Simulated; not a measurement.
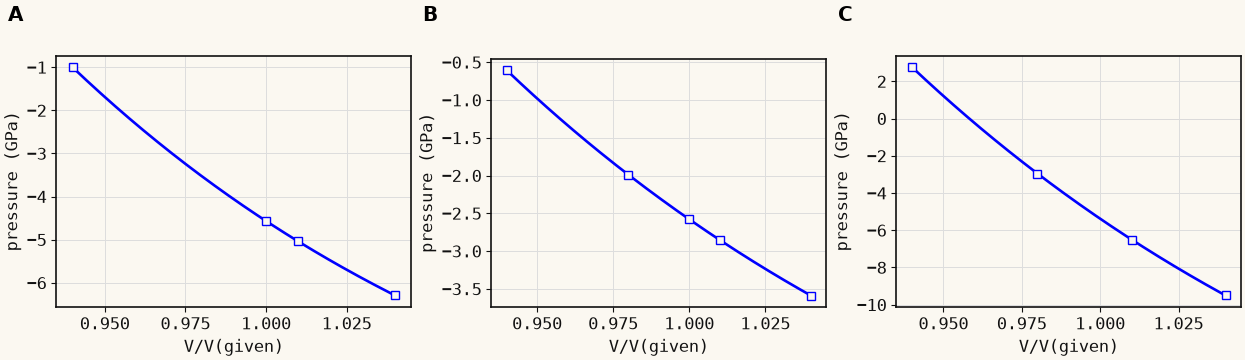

Each panel shows the pressure against V/V(given) for one of these solids: BaF₂, Fm-3m (No. 225), 19.9 Å³/atom; Li₂Se, Fm-3m (No. 225), 18.0 Å³/atom; TaS₂, R3m (No. 160), 20.4 Å³/atom.

Method: periodic Kohn-Sham DFT of a crystal at fixed atoms, scaled to the stated factor times the given cell; pressure positive in compression, energy less spherical unpolarised free atoms. Level: LDA.

Match the panels to the solids.

A is BaF₂ (pressure from −6.296 GPa to −1.001 GPa); B is Li₂Se (pressure from −3.590 GPa to −0.606 GPa); C is TaS₂ (pressure from −9.5 GPa to 2.8 GPa).

For BaF₂, limits of the calculation: PAW files made with PBE; no spin-orbit coupling on heavy atoms; the volumes run don't bracket the minimum of the energy, so any equilibrium value is extrapolated.

For Li₂Se, limits of the calculation: the volumes run don't bracket the minimum of the energy, so any equilibrium value is extrapolated.

For TaS₂, limits of the calculation: field gradient without spin-orbit coupling on heavy atoms; no gap: field gradients move with the k mesh; no spin-orbit coupling on heavy atoms; the atomic fractions, and in a volume scan the shape, are frozen while scaling, which makes layered, chain and framework solids too stiff.

Time and hardware: 13 timed runs behind this (inputs of 3 atoms) took 2.1 s to 3.1 min of wall time each (median 4.1 s), on one thread of Arm Neoverse V1 or Arm Neoverse V2. Launch command of the longest: `dft run input.yaml --threads 1 --pin off --max-ram 6144MiB --backend cpu --events-out ev --progress --plain --runs-dir out`. The hosts were shared, and the program was a development build.
